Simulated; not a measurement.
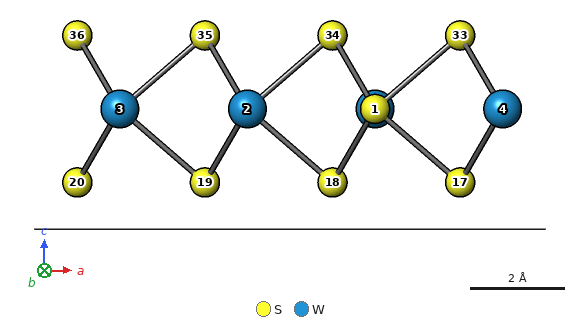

A defect cell of composition W5S11, before the relaxation. The picture is a ball-and-stick view of the cell of the calculation, outlined in the plane, without the vacuum, seen along the b axis.

Case: S on a W site (c), charge +0, atoms relaxed at the host's cell.

Method: DFT PBE+D3(BJ), scalar-relativistic, plane waves, PAW.

Settings: plane-wave cutoff 420 eV; k-point mesh 2 × 2 × 2; occupations gaussian; smearing width 0.01 eV; no spin polarisation; atoms relaxed in a fixed cell; force threshold 0.025 eV/Å; at most 45 steps.

```
CELL_PARAMETERS angstrom
6.31943 -10.94558 0.00000
6.31943 10.94558 0.00000
0.00000 0.00000 16.93947
ATOMIC_POSITIONS crystal
S 0.66667 0.08333 0.00000
W 0.41667 0.08333 0.00000
W 0.16667 0.08333 0.00000
W 0.91667 0.08333 0.00000
W 0.66667 0.33333 0.00000
W 0.41667 0.33333 0.00000
W 0.16667 0.33333 0.00000
W 0.91667 0.33333 0.00000
W 0.66667 0.58333 0.00000
W 0.41667 0.58333 0.00000
W 0.16667 0.58333 0.00000
W 0.91667 0.58333 0.00000
W 0.66667 0.83333 0.00000
W 0.41667 0.83333 0.00000
W 0.16667 0.83333 0.00000
W 0.91667 0.83333 0.00000
S 0.83333 0.16667 0.90696
S 0.58333 0.16667 0.90696
S 0.33333 0.16667 0.90696
S 0.08333 0.16667 0.90696
S 0.83333 0.41667 0.90696
S 0.58333 0.41667 0.90696
S 0.33333 0.41667 0.90696
S 0.08333 0.41667 0.90696
S 0.83333 0.66667 0.90696
S 0.58333 0.66667 0.90696
S 0.33333 0.66667 0.90696
S 0.08333 0.66667 0.90696
S 0.83333 0.91667 0.90696
S 0.58333 0.91667 0.90696
S 0.33333 0.91667 0.90696
S 0.08333 0.91667 0.90696
S 0.83333 0.16667 0.09304
S 0.58333 0.16667 0.09304
S 0.33333 0.16667 0.09304
S 0.08333 0.16667 0.09304
S 0.83333 0.41667 0.09304
S 0.58333 0.41667 0.09304
S 0.33333 0.41667 0.09304
S 0.08333 0.41667 0.09304
S 0.83333 0.66667 0.09304
S 0.58333 0.66667 0.09304
S 0.33333 0.66667 0.09304
S 0.08333 0.66667 0.09304
S 0.83333 0.91667 0.09304
S 0.58333 0.91667 0.09304
S 0.33333 0.91667 0.09304
S 0.08333 0.91667 0.09304
```

What does the optimiser find from here?

The largest moves relative to the structure's centre, 0.076 Å, are those of S17, S18, S30, S33, S34 and S46. S46 goes at 11° to the normal (−c side). Largest moves by element: S 0.076 Å, W 0.061 Å. The cell stays as it was. Some distances before and after: W13–W14 3.160 → 3.221 Å, W11–W14 3.160 → 3.099 Å, S1–S17 2.411 → 2.374 Å, W10–W13 3.160 → 3.134 Å. Bond angles that change, for instance: S30–W14–S46 81.6° → 77.5°, S17–S1–S33 81.6° → 78.5°, S1–S17–W4 81.9° → 84.9°. The energy falls by 0.307 eV per cell of the calculation in 3 accepted moves (5 points after the start). The largest force component goes from 0.71 to 0.015 eV/Å. The line search rejected the trial step at point 1 of the run, counted from 0. 1 step only repeated the SCF at the same geometry.

Step by step:

```csv
step,"E − E(0), meV/atom","largest force component, eV/Å",note
0,0.00,0.7054,
1,20.40,1.5740,rejected
2,-5.97,0.1603,
3,-6.18,0.1182,
4,-6.40,0.0150,
5,-6.40,0.0150,"same geometry, SCF repeated"
```

The end point in the same view:

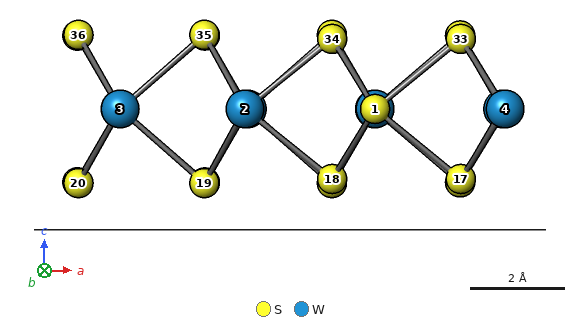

Timing: a run of the PBE+D3(BJ) relaxation behind this (48 atoms in its input) took 7.5 min of wall time on 4 threads of Arm Neoverse V1, with a peak memory of 4 GiB. Command: `dft run input.yaml --threads 4 --pin off --max-ram 6144MiB --backend cpu --events-out ev --progress --plain --runs-dir out`. The machine was shared, so the time is rough. The program was a development build.
